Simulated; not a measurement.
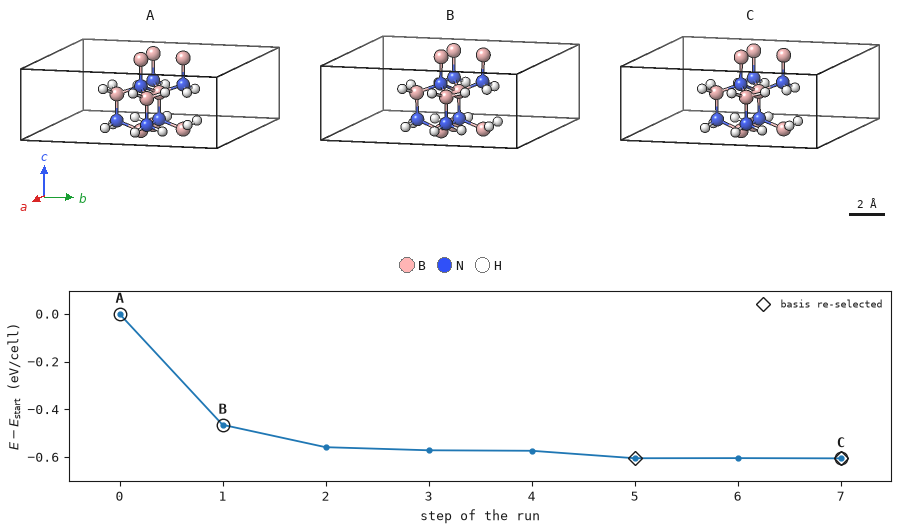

Frames of a relaxation of a wire of composition B3H8N3, marked on the history of the run. Style: ball-and-stick. Shown: the cell of the calculation, with the vacuum cut short, slightly off an axis.

Case: wire along [0 0 1], 12 atoms a period, capped with H.

The calculation used DFT PBE, scalar-relativistic, plane waves, PAW.

Input file:
```yaml
crystal:
  lattice:
    - [14.8, 0.0, 0.0]
    - [0.0, 14.1, 0.0]
    - [0.0, 0.0, 4.2245145362]
  atoms:
    - { symbol: B, position: [0.3705449276, 0.4738495123, 0.9998058547] }
    - { symbol: B, position: [0.5431516908, 0.4738495123, 0.9998058547] }
    - { symbol: B, position: [0.4568483092, 0.6307524385, 0.9998058547] }
    - { symbol: B, position: [0.5431516908, 0.3692475615, 0.4998058547] }
    - { symbol: B, position: [0.4568483092, 0.5261504877, 0.4998058547] }
    - { symbol: B, position: [0.6294550724, 0.5261504877, 0.4998058547] }
    - { symbol: "N", position: [0.3705449276, 0.4738495123, 0.6251941453] }
    - { symbol: "N", position: [0.5431516908, 0.4738495123, 0.6251941453] }
    - { symbol: "N", position: [0.4568483092, 0.6307524385, 0.6251941453] }
    - { symbol: "N", position: [0.5431516908, 0.3692475615, 0.1251941453] }
    - { symbol: "N", position: [0.4568483092, 0.5261504877, 0.1251941453] }
    - { symbol: "N", position: [0.6294550724, 0.5261504877, 0.1251941453] }
    - { symbol: H, position: [0.3705449276, 0.3944197691, 0.0950197551] }
    - { symbol: H, position: [0.3050102469, 0.5135643839, 0.0950197551] }
    - { symbol: H, position: [0.3913136285, 0.6704673101, 0.0950197551] }
    - { symbol: H, position: [0.5223829898, 0.6704673101, 0.0950197551] }
    - { symbol: H, position: [0.4776170102, 0.3295326899, 0.5950197551] }
    - { symbol: H, position: [0.6086863715, 0.3295326899, 0.5950197551] }
    - { symbol: H, position: [0.6949897531, 0.4864356161, 0.5950197551] }
    - { symbol: H, position: [0.6294550724, 0.6055802309, 0.5950197551] }
    - { symbol: H, position: [0.3705449276, 0.4057668753, 0.5435822307] }
    - { symbol: H, position: [0.3143723442, 0.5078908308, 0.5435822307] }
    - { symbol: H, position: [0.4006757258, 0.664793757, 0.5435822307] }
    - { symbol: H, position: [0.5130208926, 0.664793757, 0.5435822307] }
    - { symbol: H, position: [0.4869791074, 0.335206243, 0.0435822307] }
    - { symbol: H, position: [0.5993242742, 0.335206243, 0.0435822307] }
    - { symbol: H, position: [0.6856276558, 0.4921091692, 0.0435822307] }
    - { symbol: H, position: [0.6294550724, 0.5942331247, 0.0435822307] }
basis:
  ecutwfc: 420
kpoints:
  mp_grid: { grid: [1, 1, 8] }
hamiltonian:
  xc: pbe
scf:
  occupations: { method: gaussian, width: 0.05 }
output:
  forces: true
  stress: true
  eigenvalues: true
  populations: true
  write_density: true
  write_potential: true
  elf: true
  volumetric_format: npy
relax:
  adjacent_minimum: "off"
  f_tol: 0.02
  max_steps: 45
  cell: { fix: [a, b, alpha, beta, gamma], stress_tol: 0.03 }
```

Launched with:
```bash
dft run input.yaml --threads 4 --pin off --max-ram 11264MiB --backend cpu --events-out ev --progress --plain --runs-dir out
```

Question: Describe the path.

Answer: The largest moves relative to the centre of the atoms, 0.12 Å, are those of H13, H16, H17 and H20. By element the largest moves are H 0.12 Å, N 0.06 Å, B 0.04 Å. Along the periodic axis the drawn cell goes c 4.225 → 4.371 Å (+3.5 %). Among the contacts that change: B1–H13 1.190 → 1.226 Å, B1–H14 1.190 → 1.220 Å, B1–N11 1.567 → 1.594 Å, B2–N8 1.583 → 1.608 Å. Bond angles that change, for instance: N7–B5–N9 109.2° → 103.9°, B2–N12–B6 109.8° → 114.6°, H27–N12–H28 109.2° → 104.4°. Over 5 accepted moves (7 points after the start) the energy falls by 0.606 eV per cell of the calculation. Largest force component: 1.1 eV/Å at the start, 0.0074 eV/Å at the end. At 2 points the geometry stayed and the basis and grid were re-selected for the new cell (energy shift of 31.3 meV per cell of the calculation at most each time). Energy changes below include the shifts from bases selected anew. From step 0 to 1: H atoms move most (0.14 Å), energy −0.465 eV per cell of the calculation. From step 1 to 7: H atoms move most (0.09 Å), energy −0.141 eV per cell of the calculation.

Timing: the PBE cell relaxation behind this (28 atoms in its input) took 1.7 min (wall time) on 4 threads of Arm Neoverse V1, with a peak memory of 1.4 GiB. The host was shared with other jobs. The program was a development build.
